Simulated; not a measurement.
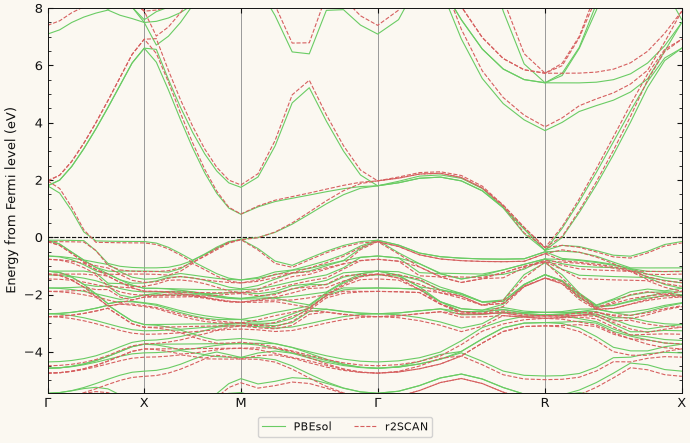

Band structures of PtCu₃, space group Pm-3m, 4 atoms in the cell (cubic a = 3.710 Å), by two methods on the same cell. Each is counted from its own Fermi level.

**What changes from one method to the other?**

Both give a metal. Levels within 1 eV of the Fermi level in either run differ by 0.07 eV on average and by 0.12 eV at most (between Γ and X). Filled levels 1 to 5 eV under it lie 0.12 eV higher on average in PBEsol than in r2SCAN.

Settings. PBEsol: all-electron LAPW, no spin polarisation, no spin-orbit coupling, 7×7×7 k mesh, Fermi-Dirac smearing of 0.05 eV. r2SCAN: all-electron LAPW, no spin polarisation, no spin-orbit coupling, 7×7×7 k mesh, Fermi-Dirac smearing of 0.05 eV.

Bands are joined in order of energy. The cell is at −4 GPa in r2SCAN and −6 GPa in PBEsol. Spin-orbit coupling is left out, which matters for Pt. The k mesh is thin for a metal, so its Fermi level is uncertain.

Wall time of the runs with 4 atoms in the input: PBEsol band structure, 19 s; r2SCAN band structure, 22 s. They ran on 2 threads of Arm Neoverse V2. The times give a sense of scale, and aren't a controlled comparison. The hosts were shared, so the times are rough. The program was a development build.
